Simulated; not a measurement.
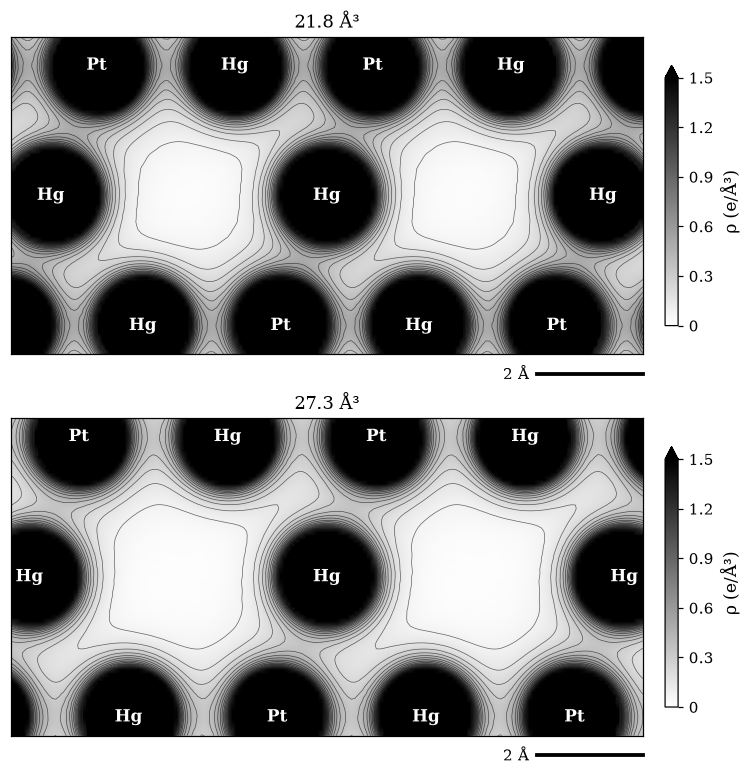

Hg4Pt. The valence charge density (pseudo) of cells scaled evenly to different volumes (given per atom above each panel), on the (11̄0) plane of each (indices in the axes of the cell below), at one length scale and on one colour scale.

The calculation used DFT r2SCAN, scalar-relativistic, plane waves, PAW.

The density is the valence pseudo-density of a PAW calculation; it isn't the true density close to the nuclei.

The largest cell:

```yaml
crystal:
  lattice:
    - [-3.24377, 3.24377, 3.24377]
    - [3.24377, -3.24377, 3.24377]
    - [3.24377, 3.24377, -3.24377]
  atoms:
    - { symbol: Hg, position: [0.50000, 0.50000, 0.50000] }
    - { symbol: Hg, position: [0.50000, 0.00000, 0.00000] }
    - { symbol: Hg, position: [0.00000, 0.00000, 0.50000] }
    - { symbol: Hg, position: [0.00000, 0.50000, 0.00000] }
    - { symbol: Pt, position: [0.00000, 0.00000, 0.00000] }
```

| volume (Å³/atom) | Hg–Pt contact in the plane (Å) | ρ at its midpoint (e/Å³) | pressure (GPa) | 
| --- | --- | --- | --- |
| 21.84 | 2.608 | 0.497 | 14.1 | 
| 25.57 | 2.748 | ? | ? | 
| 27.30 | 2.809 | 0.347 | −5.4 | 

**Estimate the missing row, and compare with the calculation.**

Over the known rows ln ρ falls by 1.79 per Å of Hg–Pt distance (the line through the two), which gives 0.387 e/Å³ at 2.748 Å; the calculation gives 0.387 e/Å³. For the pressure, a straight line in volume between the neighbouring rows gives 0.8 GPa; the calculation gives −2.1, lower because pressure rises ever faster on compression.

Run times: 3 timed runs behind this (r2SCAN single point; inputs of 5 atoms) took 28 to 34 s of wall time each, on one thread of Arm Neoverse V1. Launch command: `dft run input.yaml --threads 1 --pin off --max-ram 2560MiB --backend cpu --events-out ev --progress --plain --runs-dir out`. The hosts were shared, so the times are rough. The program was a development build.
